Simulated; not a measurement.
# Geometry relaxation of Ta (part 1 of 2)

- system: Ta (slab, 5 atoms in the cell)
- method: DFT PBEsol, scalar-relativistic, plane waves, PAW, no spin polarisation

The structure derives from an entry of the Crystallography Open Database. The input holds or restrains some coordinates. It belongs to a series of runs on one base structure; here: clean slab, lower half held.

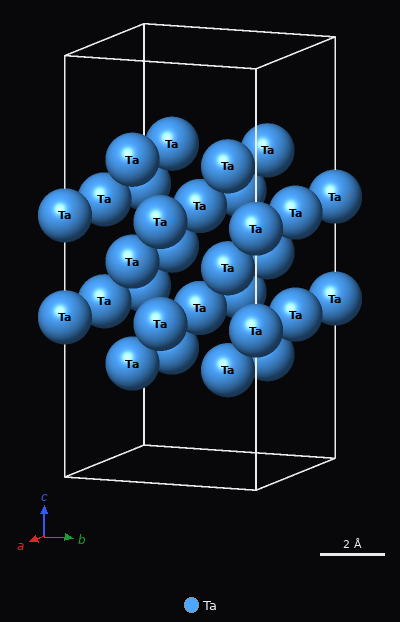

Figure 1. The input geometry (spheres-only view of the 2 × 2 repeat of the cell, with the vacuum cut short, seen slightly off an axis). An atom can appear more than once, as a periodic image.

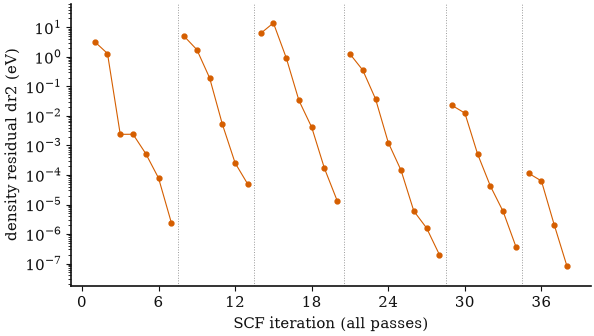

Figure 2. Convergence of the self-consistent field: density residual dr2 against the SCF iteration. The dotted lines part the SCF passes of the relaxation: geometry steps, rejected trials and re-solves on a re-selected basis. The 6 passes take 4 to 8 iterations each, 38 in all.

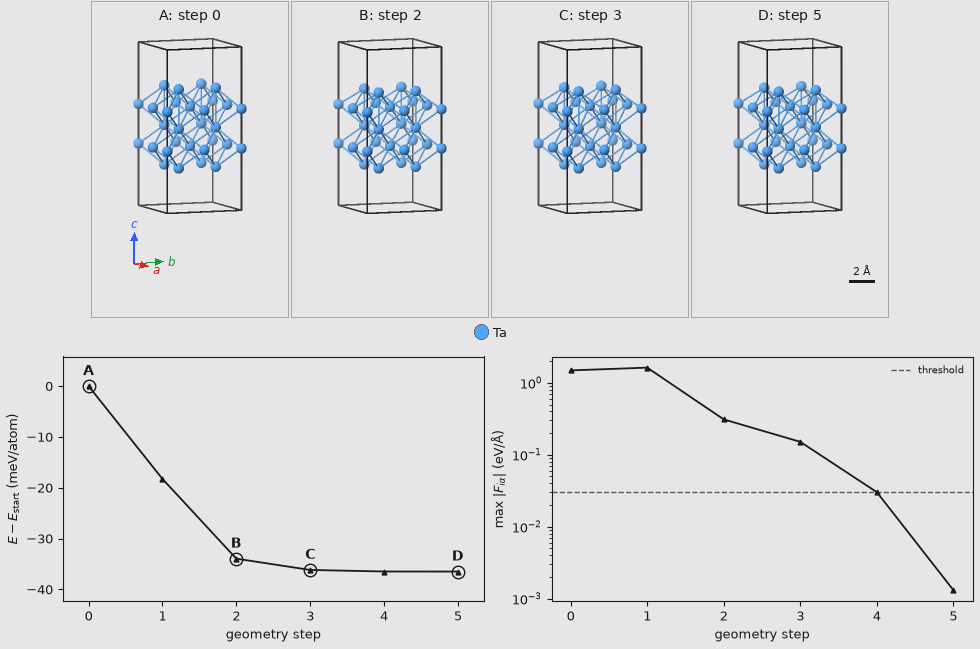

Figure 3. Frames of the restrained relaxation (ball-and-stick view of the 2 × 2 repeat of the cell, with the vacuum cut short, seen slightly off an axis) above the curves, on which the letters mark them (the first geometry is step 0 here and step 1 in the log).

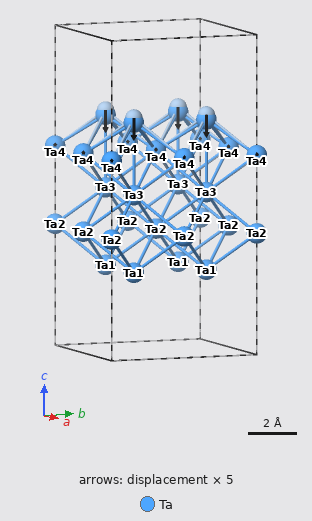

Figure 4. Start (faint) and end (solid) with the displacements as black arrows, magnified 5 times (ball-and-stick view of the 2 × 2 repeat of the cell, with the vacuum cut short, seen slightly off an axis). After 5 geometry steps the energy has fallen by 36.5 meV per atom. Largest force component left free by the constraints: 1.5 eV/Å at the start, 0.0013 eV/Å at the end. The largest move is that of Ta5, 0.20 Å. The cell stays as it was. Among the contacts that change: Ta3–Ta5 3.281 → 3.077 Å, Ta4–Ta5 2.841 → 2.715 Å, Ta3–Ta4 2.841 → 2.856 Å. Among the angles that change: Ta4–Ta5–Ta4 109.5° → 117.4°, Ta3–Ta5–Ta4 54.7° → 58.7°, Ta4–Ta5–Ta4 70.5° → 74.3°. (Atoms are counted from 1 in the order of the input.)

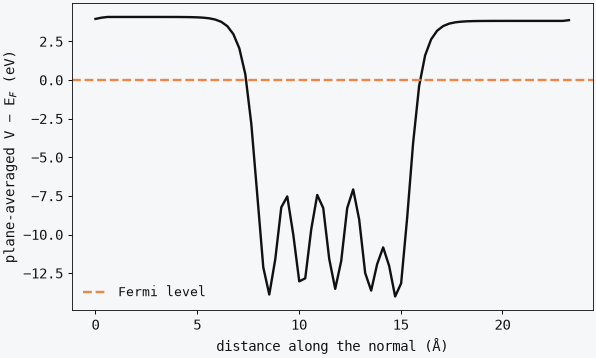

Figure 5. Plane average of the electrostatic potential energy of an electron across the cell, from the Fermi level. The vacuum level lies 3.83 eV above the Fermi level on the upper side and 4.08 eV on the lower.

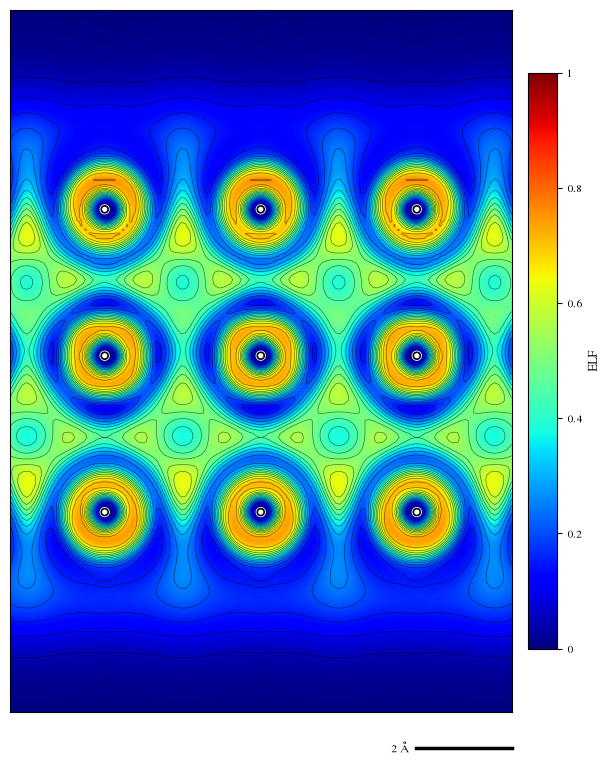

Figure 6. ELF on the (100) plane of the calculation cell, a cut from vacuum to vacuum. Circles mark the nuclei in the plane (Ta). Atoms in the plane: Ta. Ta–Ta (3.08 Å): the ELF is about 0.40 at the midpoint (nearly free electrons, as in a simple metal). The strong features right at Ta lie inside the PAW spheres (semicore, d or f shells) and say nothing about bonding. In a PAW calculation such maps are meaningful between the atoms, not at the nuclei.

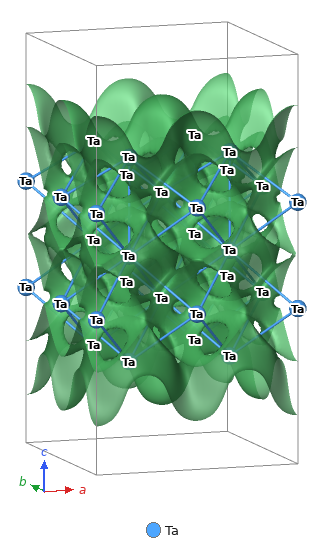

Figure 7. Isosurface of the ELF at 0.4 (green), seen slightly off an axis. Core shells and regions of very low density are left out. Sticks mark near contacts. Values along some short contacts: Ta–Ta (2.71 Å): the ELF is about 0.30 at the midpoint; no shared electron pair. Ta–Ta (2.84 Å): the ELF is about 0.30 at the midpoint; no shared electron pair.

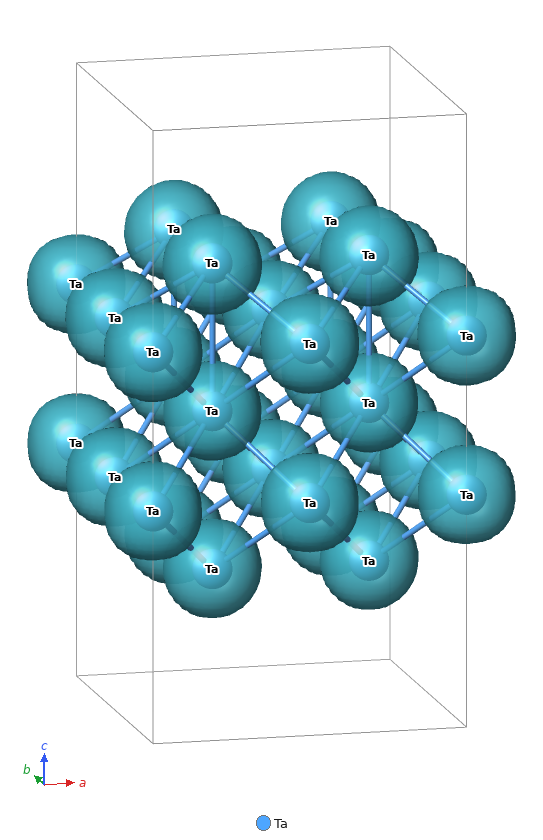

Figure 8. Isosurface of the valence electron density at 0.6 e/Å³ (cyan), seen slightly off an axis. Sticks mark near contacts. At this value the density breaks into separate islands; it holds about 70 % of the electrons treated as valence (semicore included). It is pinched off along the Ta–Ta (2.71 Å), Ta–Ta (2.84 Å) and Ta–Ta (3.08 Å) contacts. On the grid the lowest density along these lines, outside the cores, is 0.38 e/Å³ (Ta–Ta, 2.71 Å), 0.32 e/Å³ (Ta–Ta, 2.84 Å) and 0.29 e/Å³ (Ta–Ta, 3.08 Å).

The input and output of the run follow.

Input:
```yaml
crystal:
  lattice:
    - [3.2805195243, 0.0, 0.0]
    - [0.0, 3.2805195243, 0.0]
    - [0.0, 0.0, 23.5610390486]
  atoms:
    - { symbol: Ta, position: [0.5, 0.5, 0.3607650742] }
    - { symbol: Ta, position: [0.0, 0.0, 0.4303825371] }
    - { symbol: Ta, position: [0.5, 0.5, 0.5] }
    - { symbol: Ta, position: [0.0, 0.0, 0.5696174629] }
    - { symbol: Ta, position: [0.5, 0.5, 0.6392349258] }
basis:
  ecutwfc: 420
kpoints:
  mp_grid: { grid: [9, 9, 1] }
hamiltonian:
  xc: pbesol
scf:
  occupations: { method: gaussian, width: 0.1 }
output:
  forces: true
  eigenvalues: true
  write_density: true
  write_potential: true
  elf: true
  volumetric_format: npy
relax:
  adjacent_minimum: "off"
  f_tol: 0.03
  max_steps: 70
  constraints: [{ sites: [0, 1] }]
efield:
  axis: 3
  dipole_correction: true
  ramp_width: 0.04
```

Command:
```bash
dft run input.yaml --threads 1 --pin off --max-ram 2560MiB --backend cpu --events-out ev --progress --plain --runs-dir out
```

Output:
```
Engine: dft, x86_64-unknown-linux-gnu
Pseudopotentials: kind: paw
Pseudopotential: Ta, paw, valence charge 13, recommended cutoff 420 eV (normal), Ta.paw
Functional definition: PBEsol
  exchange = pbesol_x
  correlation = pbesol_c
Crystal: 5 atoms, lattice volume = 253.559 Å³
Basis set: ecut = 420 eV, 4999 PW (Γ), exchange–correlation on 48×48×320 points (8 copies of the dense FFT grid, shifted against one another)
Bands: 39, of which v1, the nominal top of the filled ones, is band 33 counted from 1 (32 counted from 0)
Symmetry: 8 space group operations
k-points: 15 of 81
Non-local potential: Ta, projectors of the file, l = 0: 3, l = 1: 2, l = 2: 2, l = 3: 1
PAW form: soft (Blöchl's): semilocal exchange-correlation on the pseudo side does not see the compensation charge
PAW frozen core: Ta, regenerated for the run's functional, and the local potential with it (the file was generated under x = pbe(κ = 0.804, μ = 0.2195149727645171), c = pbe(β = 0.06672455060314922))
PAW one-centre angular grid: Ta, 590 points (default); XC on 64 Gauss nodes
Initial density: superposition of atomic densities (neutral atoms: chi_scale 0, normalization atom), corrected by the library's trained network
Initial wavefunctions: pseudopotential atomic-orbital guess
Functional: x = pbesol(κ = 0.804, μ = 0.12345679012345678), c = pbesol(β = 0.046)
SCF iter   1: F=—  HF=-49028.541438 eV  |F-HF|=—  |Δ(HF+E_count)|=         —  Δρ=9.08e-3  dr2=3.27e0  ethr=1.77e-3  p=0.000 e·Å  D=1.80e-13 V/Å  ΔV_dip=-0.00 eV  dr2_dipole=5.55e-6  V_vac-E_F(+/−)=4.25/4.25 eV  ⟨swp⟩=7.9  Hψ=2803  notcnv=0
efield: sawtooth ramp at fractional position 0.9800 (placed from the atoms, in the widest stretch of the axis that holds none; the zero of the levels goes with the place), width 0.0400; the density the first Hamiltonian is built on has a dipole p = 0.000 e·Å; the dipole correction subtracts the counter field D = 1.80e-13 V/Å, which shifts the + side's vacuum level by -0.00 eV against the − side's; the planar-averaged density in the ramp window peaks in size at 3.5e-5 e/Å³
preconditioner: auto → LDOS  [metal: Δε(μ)=0.032 eV  Ē_g=3.431 eV  σ=0.100 eV  W_gap=0.18  n_scr=44 (ndim 8)  ℏωp=11.7 eV  f_vac=0.549  D(μ)=4.89/eV (n_scr^D=14)  β→1.0]
SCF iter   2: F=—  HF=-49028.459093 eV  |F-HF|=—  |Δ(HF+E_count)|=   8.23e-2  Δρ=6.08e-3  dr2=1.30e0  ethr=1.77e-3  p=0.000 e·Å  D=2.35e-4 V/Å  ΔV_dip=-0.01 eV  dr2_dipole=4.39e-5  V_vac-E_F(+/−)=3.96/3.97 eV  ⟨swp⟩=3.5  Hψ=907  notcnv=0  defer=13
SCF iter   3: F=—  HF=-49028.407859 eV  |F-HF|=—  |Δ(HF+E_count)|=   5.12e-2  Δρ=8.70e-4  dr2=2.38e-3  ethr=1.77e-3  p=0.000 e·Å  D=1.87e-8 V/Å  ΔV_dip=-0.00 eV  dr2_dipole=6.80e-8  V_vac-E_F(+/−)=4.03/4.03 eV  ⟨swp⟩=1.5  Hψ=613  notcnv=0  defer=13
SCF iter   4: F=—  HF=-49028.410341 eV  |F-HF|=—  |Δ(HF+E_count)|=   2.48e-3  Δρ=3.87e-4  dr2=2.40e-3  ethr=3.67e-6  p=0.000 e·Å  D=8.37e-6 V/Å  ΔV_dip=-0.00 eV  dr2_dipole=1.58e-7  V_vac-E_F(+/−)=4.05/4.05 eV  ⟨swp⟩=3.8  Hψ=1239  notcnv=0  defer=14
SCF iter   5: F=—  HF=-49028.410396 eV  |F-HF|=—  |Δ(HF+E_count)|=   5.47e-5  Δρ=1.38e-4  dr2=5.27e-4  ethr=3.67e-6  p=-0.000 e·Å  D=-2.00e-6 V/Å  ΔV_dip=0.00 eV  dr2_dipole=1.60e-8  V_vac-E_F(+/−)=4.05/4.05 eV  ⟨swp⟩=2.1  Hψ=683  notcnv=0  defer=14
SCF iter   6: F=—  HF=-49028.410381 eV  |F-HF|=—  |Δ(HF+E_count)|=   1.49e-5  Δρ=5.46e-5  dr2=7.86e-5  ethr=8.10e-7  p=0.000 e·Å  D=1.09e-6 V/Å  ΔV_dip=-0.00 eV  dr2_dipole=5.13e-9  V_vac-E_F(+/−)=4.06/4.06 eV  ⟨swp⟩=1.5  Hψ=582  notcnv=0  defer=14
SCF iter   7: F=-49028.410376 eV  HF=-49028.410378 eV  |F-HF|=1.81e-6  |Δ(HF+E_count)|=   3.10e-6  Δρ=9.74e-6  dr2=2.45e-6  ethr=3.46e-8  p=-0.000 e·Å  D=-7.07e-7 V/Å  ΔV_dip=0.00 eV  dr2_dipole=5.48e-10  V_vac-E_F(+/−)=4.06/4.06 eV  ⟨swp⟩=22.2  Hψ=6048  notcnv=0
SCF 1 converged in 7 iterations: F = -49028.410376 eV  dr2 = 2.45e-6
  Residual-converged pass: ⟨swp⟩=1.2  Hψ=648  notcnv=0  max |occ|·‖R‖ = 7.0e-9 eV (tolerance 1.0e-8 eV)  dr2=2.45e-6  dr2_onsite=4.10e-9  max |Δocc| = 2.6e-10
  greatest PAW one-centre occupation: 1.000 electrons in one spin orbital (limit 2), on the Ta atom at site 1 (counted from 0), in its partial waves of l = 0
relax step   1: F+E_penalty+E_count = -49028.41037597 eV  Δ(F+E_penalty+E_count) = +0.000e0 eV  max|allowed force component| = 1.490e0 eV/Å  Δτ_max = 0.0000 Å  (7 SCF iters, dr2 threshold 2.25e-5 eV, accepted)
Initial density: handed on by an earlier stage of this run
Initial wavefunctions: those handed on with the density
SCF iter   1: F=—  HF=-49028.819471 eV  |F-HF|=—  |Δ(HF+E_count)|=         —  Δρ=1.57e-2  dr2=5.03e0  ethr=3.10e-3  p=-0.000 e·Å  D=-1.42e-6 V/Å  ΔV_dip=0.00 eV  dr2_dipole=8.42e-1  V_vac-E_F(+/−)=4.19/4.19 eV  ⟨swp⟩=6.7  Hψ=1714  notcnv=0  defer=6
efield: sawtooth ramp at fractional position 0.9800 (handed on by an earlier solve), width 0.0400; the density the first Hamiltonian is built on has a dipole p = -0.000 e·Å; the dipole correction subtracts the counter field D = -1.42e-6 V/Å, which shifts the + side's vacuum level by +0.00 eV against the − side's; the planar-averaged density in the ramp window peaks in size at 5.7e-6 e/Å³
preconditioner: auto → LDOS  [metal: Δε(μ)=0.044 eV  Ē_g=3.496 eV  σ=0.100 eV  W_gap=0.24  n_scr=44 (ndim 8)  ℏωp=11.7 eV  f_vac=0.557  D(μ)=4.26/eV (n_scr^D=12)  β→1.0]
SCF iter   2: F=—  HF=-49028.657528 eV  |F-HF|=—  |Δ(HF+E_count)|=   1.62e-1  Δρ=1.11e-2  dr2=1.76e0  ethr=3.10e-3  p=0.020 e·Å  D=1.46e-2 V/Å  ΔV_dip=-0.34 eV  dr2_dipole=9.14e-4  V_vac-E_F(+/−)=3.79/4.13 eV  ⟨swp⟩=3.2  Hψ=1042  notcnv=0  defer=21
SCF iter   3: F=—  HF=-49028.515522 eV  |F-HF|=—  |Δ(HF+E_count)|=   1.42e-1  Δρ=3.10e-3  dr2=1.95e-1  ethr=2.70e-3  p=0.016 e·Å  D=1.13e-2 V/Å  ΔV_dip=-0.27 eV  dr2_dipole=2.20e-2  V_vac-E_F(+/−)=3.87/4.14 eV  ⟨swp⟩=2.9  Hψ=828  notcnv=1  defer=20
SCF iter   4: F=—  HF=-49028.502352 eV  |F-HF|=—  |Δ(HF+E_count)|=   1.32e-2  Δρ=5.21e-4  dr2=5.23e-3  ethr=3.01e-4  p=0.016 e·Å  D=1.17e-2 V/Å  ΔV_dip=-0.28 eV  dr2_dipole=1.46e-6  V_vac-E_F(+/−)=3.84/4.11 eV  ⟨swp⟩=2.1  Hψ=865  notcnv=0  defer=15
SCF iter   5: F=—  HF=-49028.501676 eV  |F-HF|=—  |Δ(HF+E_count)|=   6.76e-4  Δρ=1.51e-4  dr2=2.55e-4  ethr=8.05e-6  p=0.019 e·Å  D=1.33e-2 V/Å  ΔV_dip=-0.31 eV  dr2_dipole=1.78e-5  V_vac-E_F(+/−)=3.80/4.11 eV  ⟨swp⟩=2.1  Hψ=797  notcnv=0  defer=15
SCF iter   6: F=-49028.501639 eV  HF=-49028.501672 eV  |F-HF|=3.34e-5  |Δ(HF+E_count)|=   3.69e-6  Δρ=5.92e-5  dr2=4.81e-5  ethr=1.54e-7  p=0.020 e·Å  D=1.42e-2 V/Å  ΔV_dip=-0.33 eV  dr2_dipole=1.05e-5  V_vac-E_F(+/−)=3.77/4.10 eV  ⟨swp⟩=22.6  Hψ=6719  notcnv=0
SCF 2 converged in 6 iterations: F = -49028.501639 eV  dr2 = 4.81e-5
  greatest PAW one-centre occupation: 1.000 electrons in one spin orbital (limit 2), on the Ta atom at site 3 (counted from 0), in its partial waves of l = 0
relax step   2: F+E_penalty+E_count = -49028.50163853 eV  Δ(F+E_penalty+E_count) = -9.126e-2 eV  max|allowed force component| = 1.628e0 eV/Å  Δτ_max = 0.1964 Å  (6 SCF iters, dr2 threshold 1.00e-4 eV, accepted)
SCF iter   1: F=—  HF=-49028.840100 eV  |F-HF|=—  |Δ(HF+E_count)|=         —  Δρ=1.39e-2  dr2=6.23e0  ethr=3.10e-3  p=0.020 e·Å  D=1.42e-2 V/Å  ΔV_dip=-0.33 eV  dr2_dipole=1.24e0  V_vac-E_F(+/−)=3.74/4.08 eV  ⟨swp⟩=6.0  Hψ=1540  notcnv=0  defer=12
efield: sawtooth ramp at fractional position 0.9800 (handed on by an earlier solve), width 0.0400; the density the first Hamiltonian is built on has a dipole p = 0.020 e·Å; the dipole correction subtracts the counter field D = 1.42e-2 V/Å, which shifts the + side's vacuum level by -0.33 eV against the − side's; the planar-averaged density in the ramp window peaks in size at 4.0e-6 e/Å³
preconditioner: auto → LDOS  [metal: Δε(μ)=0.089 eV  Ē_g=3.566 eV  σ=0.100 eV  W_gap=0.42  n_scr=44 (ndim 8)  ℏωp=11.7 eV  f_vac=0.562  D(μ)=3.18/eV (n_scr^D=10)  β→1.0]
SCF iter   2: F=—  HF=-49029.080157 eV  |F-HF|=—  |Δ(HF+E_count)|=   2.40e-1  Δρ=1.96e-2  dr2=1.41e1  ethr=3.10e-3  p=0.052 e·Å  D=3.73e-2 V/Å  ΔV_dip=-0.88 eV  dr2_dipole=2.56e0  V_vac-E_F(+/−)=3.29/4.17 eV  ⟨swp⟩=3.6  Hψ=1061  notcnv=0  defer=16
SCF iter   3: F=—  HF=-49028.621201 eV  |F-HF|=—  |Δ(HF+E_count)|=   4.59e-1  Δρ=5.06e-3  dr2=9.40e-1  ethr=3.10e-3  p=0.036 e·Å  D=2.53e-2 V/Å  ΔV_dip=-0.60 eV  dr2_dipole=1.67e-1  V_vac-E_F(+/−)=3.53/4.12 eV  ⟨swp⟩=2.7  Hψ=900  notcnv=0  defer=17
SCF iter   4: F=—  HF=-49028.584999 eV  |F-HF|=—  |Δ(HF+E_count)|=   3.62e-2  Δρ=1.18e-3  dr2=3.34e-2  ethr=1.45e-3  p=0.021 e·Å  D=1.47e-2 V/Å  ΔV_dip=-0.35 eV  dr2_dipole=8.65e-3  V_vac-E_F(+/−)=3.76/4.11 eV  ⟨swp⟩=1.7  Hψ=692  notcnv=0  defer=15
SCF iter   5: F=—  HF=-49028.580224 eV  |F-HF|=—  |Δ(HF+E_count)|=   4.78e-3  Δρ=4.31e-4  dr2=4.13e-3  ethr=5.14e-5  p=0.018 e·Å  D=1.27e-2 V/Å  ΔV_dip=-0.30 eV  dr2_dipole=1.09e-3  V_vac-E_F(+/−)=3.80/4.10 eV  ⟨swp⟩=2.1  Hψ=786  notcnv=0  defer=14
SCF iter   6: F=—  HF=-49028.580103 eV  |F-HF|=—  |Δ(HF+E_count)|=   1.21e-4  Δρ=1.15e-4  dr2=1.67e-4  ethr=6.35e-6  p=0.016 e·Å  D=1.16e-2 V/Å  ΔV_dip=-0.27 eV  dr2_dipole=2.51e-7  V_vac-E_F(+/−)=3.82/4.09 eV  ⟨swp⟩=1.8  Hψ=661  notcnv=0  defer=14
SCF iter   7: F=-49028.580081 eV  HF=-49028.580089 eV  |F-HF|=8.54e-6  |Δ(HF+E_count)|=   1.32e-5  Δρ=3.21e-5  dr2=1.33e-5  ethr=1.54e-7  p=0.015 e·Å  D=1.10e-2 V/Å  ΔV_dip=-0.26 eV  dr2_dipole=3.52e-8  V_vac-E_F(+/−)=3.83/4.09 eV  ⟨swp⟩=21.6  Hψ=6756  notcnv=0
SCF 3 converged in 7 iterations: F = -49028.580081 eV  dr2 = 1.33e-5
relax step   3: F+E_penalty+E_count = -49028.58008080 eV  Δ(F+E_penalty+E_count) = -7.844e-2 eV  max|allowed force component| = 3.104e-1 eV/Å  Δτ_max = 0.1867 Å  (7 SCF iters, dr2 threshold 1.00e-4 eV, accepted)
iter 1 solved again at ethr=1.80e-3 eV; its pass at ethr=3.10e-3 eV (dr2=1.17e0 eV) is discarded
```

A run of the PBEsol relaxation behind this (5 atoms in its input) needed 3.9 min of wall time on one thread of Intel Xeon at 2.5 GHz (Skylake/Cascade Lake), with a peak memory of 0.48 GiB. The host was shared with other jobs. The program was a development build.
